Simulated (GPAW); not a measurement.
# WC (Fm-3m) in GPAW: single point with LDA+U

Aim: the single point of WC with LDA+U.

All numbers are computed with GPAW 26.7.0; they aren't measurements. Logs are shortened: lines on timing, memory, paths and dates and some standing lists are left out, and cuts for length are marked. The log counts tension as positive stress, the text compression.

## 1. The structure

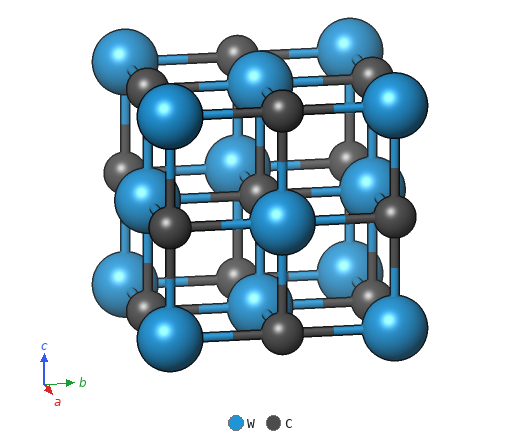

The structure, seen slightly off an axis (tungsten blue, carbon dark grey).

Measurements of this composition are mostly on another form, of space group No. 187.

## 2. Single point, LDA+U

run.py reads:

```python
from ase.dft.bandgap import bandgap
from ase.io import read, write
from ase.units import GPa
from gpaw import GPAW, PW

atoms = read('POSCAR')

calc = GPAW(mode=PW(550),
            xc='LDA',
            kpts={'size': (8, 8, 8), 'gamma': True},
            occupations={'name': 'fermi-dirac', 'width': 0.05},
            setups={'W': ':d,5.3'},
            nbands=19,
            maxiter=120,
            txt='gpaw.txt')
atoms.calc = calc
energy = atoms.get_potential_energy()
forces = atoms.get_forces()
stress = atoms.get_stress()
calc.write('gs.gpw')
write('result.traj', atoms)
print(f'Energy: {energy:.6f} eV')
print('Forces (eV/A):')
print(forces.round(4))
print('Stress (GPa):', (stress / GPa).round(3))
print('Fermi level:', round(calc.get_fermi_level(), 4), 'eV')
print(f'Gap: {bandgap(calc)[0]:.4f} eV, direct: {bandgap(calc, direct=True)[0]:.4f} eV')
```

POSCAR reads:

```
WC
1.0
    0.0000000000      2.1926840000      2.1926840000
    2.1926840000      0.0000000000      2.1926840000
    2.1926840000      2.1926840000      0.0000000000
W C
1 1
Direct
    0.0000000000      0.0000000000      0.0000000000
    0.5000000000      0.5000000000      0.5000000000
```

Potentials or basis: the program's PAW data sets (release 1.2.1) made for this functional, pw.

Run with:

```console
$ OMP_NUM_THREADS=1 python run.py
```

gpaw.txt:

```text
__  _  _
 | _ |_)|_||  |
 |__||  | ||/\| - 26.7.0

Input parameters:
  mode=PW(ecut=550.0),
  kpts=MonkhorstPack(size=(8, 8, 8), gamma=True),
  maxiter=120,
  nbands=19,
  occupations=Occupations(name='fermi-dirac', width=0.05),
  setups={'W': ':d,5.3'},
  xc=XC(name='LDA')

Diagonalizing LCAO Hamiltonian
Converting LCAO to pw mode

              C

       W

Atoms  # Å, Bohr magnetons
|   | symbol |        x |        y |        z |    initial magnetic moments |
|---|--------|----------|----------|----------|-----------------------------|
| 0 |      W | 0.000000 | 0.000000 | 0.000000 | ( 0.0000,  0.0000,  0.0000) |
| 1 |      C | 2.192684 | 2.192684 | 2.192684 | ( 0.0000,  0.0000,  0.0000) |

Unit cell  # Å
| periodic |        x |        y |        z |  lengths |    angles |
|----------|----------|----------|----------|----------|-----------|
|      yes | 0.000000 | 2.192684 | 2.192684 | 3.100923 | 60.000000 |
|      yes | 2.192684 | 0.000000 | 2.192684 | 3.100923 | 60.000000 |
|      yes | 2.192684 | 2.192684 | 0.000000 | 3.100923 | 60.000000 |

Number of symmetries: 48
Symmetry operations  # r_c * U_cc + t_c -> r_c
|    | kind |            matrix            |
|----|------|------------------------------|
|  0 |  σ   |  1, 0, 0,  1, 0,-1,  1,-1, 0 |
|  1 |  C2  |  1, 0, 0,  1,-1, 0,  1, 0,-1 |
|  2 |  E   |  1, 0, 0,  0, 1, 0,  0, 0, 1 |
|  3 |  σ   |  1, 0, 0,  0, 0, 1,  0, 1, 0 |
|  4 |  C4  |  1, 0,-1,  1, 0, 0,  1,-1, 0 |
|  5 |  S6  |  1, 0,-1,  1,-1, 0,  1, 0, 0 |
|  6 |  σ   |  1, 0,-1,  0, 1,-1,  0, 0,-1 |
|  7 |  C3  |  1, 0,-1,  0, 0,-1,  0, 1,-1 |
|  8 |  S6  |  1,-1, 0,  1, 0, 0,  1, 0,-1 |
|  9 |  C4  |  1,-1, 0,  1, 0,-1,  1, 0, 0 |
| 10 |  C3  |  1,-1, 0,  0,-1, 1,  0,-1, 0 |
| 11 |  σ   |  1,-1, 0,  0,-1, 0,  0,-1, 1 |
| 12 |  σ   |  0, 1, 0,  1, 0, 0,  0, 0, 1 |
| 13 |  C4  |  0, 1, 0,  0, 1,-1, -1, 1, 0 |
| 14 |  C3  |  0, 1, 0,  0, 0, 1,  1, 0, 0 |
| 15 |  S6  |  0, 1, 0, -1, 1, 0,  0, 1,-1 |
| 16 |  C2  |  0, 1,-1,  1, 0,-1,  0, 0,-1 |
| 17 |  σ   |  0, 1,-1,  0, 1, 0, -1, 1, 0 |
| 18 |  S4  |  0, 1,-1,  0, 0,-1,  1, 0,-1 |
| 19 |  C4  |  0, 1,-1, -1, 1, 0,  0, 1, 0 |
| 20 |  C3  |  0, 0, 1,  1, 0, 0,  0, 1, 0 |
| 21 |  σ   |  0, 0, 1,  0, 1, 0,  1, 0, 0 |
| 22 |  S6  |  0, 0, 1,  0,-1, 1, -1, 0, 1 |
| 23 |  C4  |  0, 0, 1, -1, 0, 1,  0,-1, 1 |
| 24 |  S4  |  0, 0,-1,  1, 0,-1,  0, 1,-1 |
| 25 |  C3  |  0, 0,-1,  0, 1,-1,  1, 0,-1 |
| 26 |  C2  |  0, 0,-1,  0,-1, 0, -1, 0, 0 |
| 27 |  S6  |  0, 0,-1, -1, 0, 0,  0,-1, 0 |
| 28 |  S4  |  0,-1, 1,  1,-1, 0,  0,-1, 0 |
| 29 |  C4  |  0,-1, 1,  0, 0, 1, -1, 0, 1 |
| 30 |  C2  |  0,-1, 1,  0,-1, 0,  1,-1, 0 |
| 31 |  σ   |  0,-1, 1, -1, 0, 1,  0, 0, 1 |
| 32 |  C3  |  0,-1, 0,  1,-1, 0,  0,-1, 1 |
| 33 |  S6  |  0,-1, 0,  0, 0,-1, -1, 0, 0 |
| 34 |  S4  |  0,-1, 0,  0,-1, 1,  1,-1, 0 |
| 35 |  C2  |  0,-1, 0, -1, 0, 0,  0, 0,-1 |
| 36 |  C2  | -1, 1, 0,  0, 1, 0,  0, 1,-1 |
| 37 |  S6  | -1, 1, 0,  0, 1,-1,  0, 1, 0 |
| 38 |  S4  | -1, 1, 0, -1, 0, 1, -1, 0, 0 |
| 39 |  C3  | -1, 1, 0, -1, 0, 0, -1, 0, 1 |
| 40 |  S6  | -1, 0, 1,  0, 0, 1,  0,-1, 1 |
| 41 |  C2  | -1, 0, 1,  0,-1, 1,  0, 0, 1 |
| 42 |  C3  | -1, 0, 1, -1, 1, 0, -1, 0, 0 |
| 43 |  S4  | -1, 0, 1, -1, 0, 0, -1, 1, 0 |
| 44 |  C2  | -1, 0, 0,  0, 0,-1,  0,-1, 0 |
| 45 |  i   | -1, 0, 0,  0,-1, 0,  0, 0,-1 |
| 46 |  σ   | -1, 0, 0, -1, 1, 0, -1, 0, 1 |
| 47 |  C2  | -1, 0, 0, -1, 0, 1, -1, 1, 0 |

BZ-sampling:
  Number of BZ points: 512
  Number of IBZ points: 29

  Monkhorst-Pack size: [8, 8, 8]
  Monkhorst-Pack shift: [0.0625, 0.0625, 0.0625]

K-points  # in reciprocal-cell coordinates
|     |                                coordinates |     weight |
|-----|--------------------------------------------|------------|
|   0 | (  0.00000000,   0.00000000,   0.00000000) | 0.00195312 |
|   1 | (  0.12500000,   0.12500000,   0.00000000) | 0.01171875 |
|   2 | (  0.12500000,   0.12500000,   0.12500000) | 0.01562500 |
|   3 | (  0.25000000,   0.12500000,   0.12500000) | 0.02343750 |
|   4 | (  0.25000000,   0.25000000,   0.00000000) | 0.01171875 |
|   5 | (  0.25000000,   0.25000000,   0.12500000) | 0.04687500 |
|   6 | (  0.25000000,   0.25000000,   0.25000000) | 0.01562500 |
|   7 | (  0.37500000,   0.25000000,  -0.37500000) | 0.04687500 |
|   8 | (  0.37500000,   0.25000000,   0.12500000) | 0.04687500 |
|   9 | (  0.37500000,   0.25000000,   0.25000000) | 0.04687500 |
| ... |                                            |            |
|  28 | (  0.50000000,   0.50000000,   0.50000000) | 0.00781250 |

Plane wave coefficients: 636
Cutoff: 550.0 eV

Spin-components: 1 (collinear spins)
Bands:           19
Projectors:      11
Spin-degeneracy: 2
Datatype:        complex128

Parallelization:
  kpt:    1
  domain: 1
  band:   1

Density:
  Valence electrons: 18.0
  Components: 1
  Grid points: [18 18 18]
  Charge: 0.0  # |e|

Potential:
  Grid points: [18 18 18]

species:
  W:
    name:    Tungsten
    Z:       74.0
    valence: 14
    core:    60
    charge:  0.0  # [|e|]
    Hubbard: {U: 5.3,  # eV
              l: 2,
              scale: True}
    compensation charges:
      type: gauss
      rc: 0.40  # [Å]
      lmax: 2
    cutoffs:
      filter: 2.36  # [Å]
      core: 3.02  # [Å]
    projectors
    | kind |    occ | energy [eV] | rcut [Å] |
    |------|--------|-------------|----------|
    |   5s |  2.000 |     -79.053 |    1.344 |
    |   6s |  2.000 |      -5.886 |    1.344 |
    |   5p |  6.000 |     -43.417 |    1.355 |
    |   6p |  0.000 |      -1.469 |    1.355 |
    |   5d |  4.000 |      -4.693 |    1.228 |
    |    d |        |      22.518 |    1.228 |

    Using partial waves for W as LCAO basis

  C:
    name:    Carbon
    Z:       6.0
    valence: 4
    core:    2
    charge:  0.0  # [|e|]
    compensation charges:
      type: gauss
      rc: 0.20  # [Å]
      lmax: 2
    cutoffs:
      filter: 1.14  # [Å]
      core: 1.14  # [Å]
    projectors
    | kind |    occ | energy [eV] | rcut [Å] |
    |------|--------|-------------|----------|
    |   2s |  2.000 |     -13.639 |    0.635 |
    |   2p |  2.000 |      -5.414 |    0.635 |
    |    s |        |      13.573 |    0.635 |
    |    p |        |      21.797 |    0.635 |
    |    d |        |       0.000 |    0.635 |

    Using partial waves for C as LCAO basis

Reference energy: -439534.908752  # eV

eigensolver:
  PPCG
  Converge bands: occupied
  niter=2

density mixing:
  MSR1-Mixer
  Pratt-step length: 0.05
  Maximum mixing coefficient: 0.75
  Old densities: 10
  SVD Regularization: 0.005
  Good broyden scale: 1.0
  Trust region scale: 1.0
  Backstep threshold: 4.0
  History deletion threshold: 6.0
  Fourier metric: weight=20.0, sigma=0.015

occupation numbers:
  Fermi-Dirac:
    width: 0.0500  # eV

poisson solver:
  ecut: 4400.0  # eV

xc functional:
  name: None

convergence criteria:
- Maximum [total energy] change in last 3 cyles: 0.0005 eV / valence electron
- Maximum integral of absolute [dens]ity change: 0.0001 electrons / valence electron
- Maximum integral of absolute [eigenst]ate change: 4e-08 eV^2 / valence electron
maximum number of iterations: 120

SCF iterations
|iter     | |      energy | eigst |  dens |
|---------|-|-------------|-------|-------|
|iter:   1| |  -18.386188 | +0.11 |       |
|iter:   2| |  -17.686225 | -2.57 | -0.85 |
|iter:   3| |  -16.021165 | -1.53 | -0.92 |
|iter:   4| |  -16.034083 | -3.44 | -1.73 |
|iter:   5| |  -16.049113 | -3.68 | -1.97 |
|iter:   6| |  -16.049110 | -5.40 | -2.72 |
|iter:   7| |  -16.049143c| -7.01 | -3.60 |
|iter:   8| |  -16.049150c| -6.98 | -3.84 |
|iter:   9| |  -16.049150c| -7.60c| -4.66c|

Converged in 9 steps
Energy contributions relative to reference atoms: (reference = -439534.908752)

Energy contributions:
  Kinetic:           5.072960
  Coulomb:          -6.852911
  Zero:             -0.008359
  External:          0.000000
  Xc:              -14.254620
  Entropy:          -0.012438
  Spinorbit:         0.000000
  ----------------------------
  Free energy:     -16.055369
  Extrapolated:    -16.049150

dipole moment: (-16.386529, -16.386529, -16.386529)  # |e|*Ang

Fermi level: 15.468
Eigenvalues  # (at kpt = [0.000, 0.000, 0.000])
| band index |      eig [eV] | occ [0-2] |
|------------|---------------|-----------|
|          0 |       -60.405 |     2.000 |
|        ... |               |           |
|          5 |        12.620 |     2.000 |
|          6 |        12.620 |     2.000 |
|          7 |        12.620 |     2.000 |
|          8 |        14.188 |     2.000 |
|          9 |        14.188 |     2.000 |
|         10 |        14.188 |     2.000 |
|         11 |        14.460 |     2.000 |
|         12 |        14.460 |     2.000 |
|         13 |        21.772 |     0.000 |
|         14 |        24.932 |     0.000 |
|         15 |        38.501 |     0.000 |
|         16 |        38.501 |     0.000 |
|         17 |        38.501 |     0.000 |
|         18 |        40.857 |     0.000 |

No gap
No difference between direct/indirect transitions

Forces  # eV/Ang
|       x |        y |        z |
|---------|----------|----------|
| 0.00000 | -0.00000 | -0.00000 |  # W    0
| 0.00000 | -0.00000 | -0.00000 |  # C    1

Stress tensor  # eV/Ang^3
|         x |         y |        z |
|-----------|-----------|----------|
|  0.079172 | -0.000000 | 0.000000 |
| -0.000000 |  0.079172 | 0.000000 |
|  0.000000 |  0.000000 | 0.079172 |

# Writing to gs.gpw (mode='')
```

Wall time 11 s (1 thread of Arm Neoverse V1, shared host); peak memory 0.14 GiB.

These settings aren't checked as converged: the numbers below hold their error.

What came out:

```
Free energy            : -16.0554 eV
Pressure               : -12.7 GPa
Band gap on the k mesh : none (metal or under the smearing width)
```

Caveat: the cutoff is short for stress and forces, so pressures can be off by a GPa or more; U without spin polarisation on a metal has little footing; the U is typed as a test and isn't derived for this compound.
